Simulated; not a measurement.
Here is a crystal structure:

```
Al N
1.0
     6.21883    0.00000    0.00000
     0.00000    4.97878    0.00000
     0.00000    0.00000   23.28328
Al N
12 12
Direct
  0.50000 0.99844 0.36607
  0.00000 0.99844 0.36607
  0.75000 0.49844 0.40462
  0.25000 0.49844 0.40462
  0.75000 0.99844 0.48172
  0.25000 0.99844 0.48172
  0.00000 0.49655 0.51821
  0.50000 0.49655 0.51821
  0.00000 0.00438 0.60027
  0.50000 0.00438 0.60027
  0.25000 0.47272 0.62473
  0.75000 0.47272 0.62473
  0.50000 0.61656 0.36607
  0.00000 0.61656 0.36607
  0.75000 0.11656 0.40462
  0.25000 0.11656 0.40462
  0.75000 0.61656 0.48172
  0.25000 0.61656 0.48172
  0.00000 0.11619 0.51917
  0.50000 0.11619 0.51917
  0.00000 0.62265 0.59746
  0.50000 0.62265 0.59746
  0.25000 0.11991 0.63393
  0.75000 0.11991 0.63393
```

> Give a crystallographic description of this input.

Its composition is AlN. There are 24 atoms in the cell: 12 Al, 12 N. Taking every contact within bonding distance, one finds Al 3 to 4 (mean 3.7) and N 3 to 4 (mean 3.7). The contacts within bonding distance build AlN layers parallel to (001).

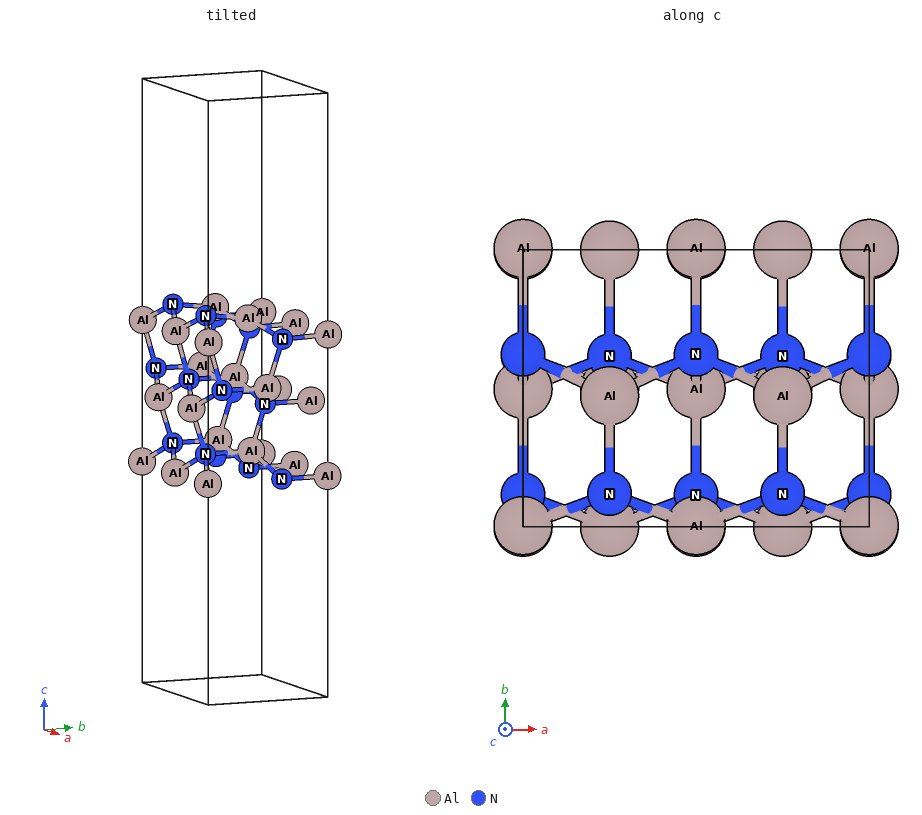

Shown here is a ball-and-stick view of the crystal, taken slightly off an axis and along the c axis. The wireframe shows the simulation cell. Colours: aluminium light grey, nitrogen blue.

Provenance: a structure based on an entry of the Crystallography Open Database, from which, or from its relaxed cell, a slab was cut. The atoms were relaxed in a fixed cell with DFT PBE+D3(BJ), scalar-relativistic, plane waves, PAW, but for twelve held in place.

Some atoms or directions were held in place while the rest relaxed, and force components of up to 1.9 eV/Å remain.

Cost: a run of the PBE+D3(BJ) relaxation behind this (24 atoms in its input) took 69 s of wall time on 4 threads of Intel Xeon Platinum 8488C (Sapphire Rapids), with a peak memory of 1.6 GiB. Command: `dft run input.yaml --threads 4 --pin off --max-ram 10240MiB --backend cpu --events-out ev --progress --plain --runs-dir out`. The host was shared with other jobs. The program was a development build.
